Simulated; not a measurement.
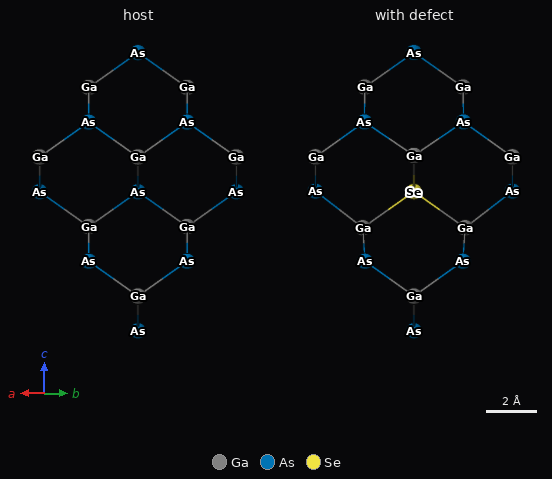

Left: perfect GaAs. Right: the same region with one point defect, after relaxing the atoms in a supercell of 32 sites. Style: ball-and-stick. Shown: the atoms within 6.0 Å of one point, in a slice 5.0 Å thick across the line of sight, along [110].

The calculation used DFT PBEsol, scalar-relativistic, plane waves, PAW. Settings: plane-wave cutoff 420 eV; k-point mesh 3 × 3 × 3; occupations gaussian; smearing width 0.02 eV; no spin polarisation. The cell is small and the k-mesh coarse, so the numbers are rough. A uniform background neutralises the charged cell. The axes drawn are those of the host's conventional cell.

Question: Which defect is it?

Answer: An arsenic atom is replaced by selenium.

The charge state of the cell is +1.

Question: What does the relaxation do around it?

Answer: In the host the As atom has 4 Ga at 2.45 Å; the Se atom ends with 4 Ga at 2.55 Å. Of the host's atoms, a gallium atom moves furthest from its site, by 0.10 Å.

Wall times with 32 atoms in the input, where recorded: PBEsol single point, 47 s; PBEsol relaxation, 8.3 min. They ran on 4 threads of Arm Neoverse V1. This isn't a like-for-like benchmark. The machines were shared, and the program was a development build.
